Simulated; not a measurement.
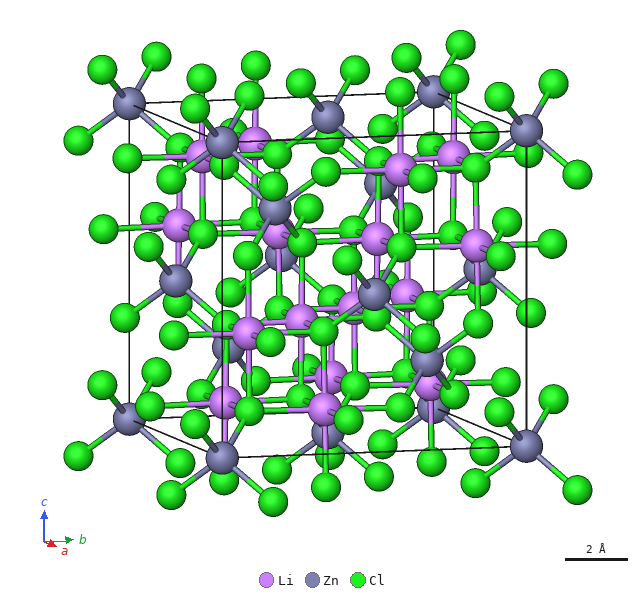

Shown here is a ball-and-stick view of the crystal, taken slightly off an axis. One conventional unit cell is framed, with atoms on its boundary repeated. A few atoms beyond the faces are included.

Cell dimensions are a = 10.285 Å, b = 10.285 Å, c = 10.285 Å, α = 90.00°, β = 90.00°, γ = 90.00°.

Sticks join Cl–Li up to 2.99 Å, Cl–Zn up to 2.88 Å (cut-off distances).

The composition is Li2ZnCl4.

What lattice type does the structure have?

Face-centred cubic.

Describe the environment of the Zn atoms.

Each Zn has four Cl in a tetrahedral arrangement at about 2.3 Å.

What lies around Li?

Six Cl in an octahedral arrangement at about 2.5 Å.

What is the topology of the bonding, in broad terms?

With all bonds counted the structure is a three-dimensional framework. Leaving out the bonds to Li, what remains is separate ZnCl4 groups.

It goes back to a structure listed in the Materials Project. Earlier steps of the study may have refined or changed the cell and positions. The program was used for an electronic-structure calculation on it.

Cost: the run behind this (14 atoms in its input) needed 15 s (wall time) on one thread of Arm Neoverse V2. Launch command: `dft run input.yaml --threads 1 --pin off --max-ram 2560MiB --backend cpu --events-out ev --progress --plain --runs-dir out`. The host was shared with other jobs. The program was a development build.
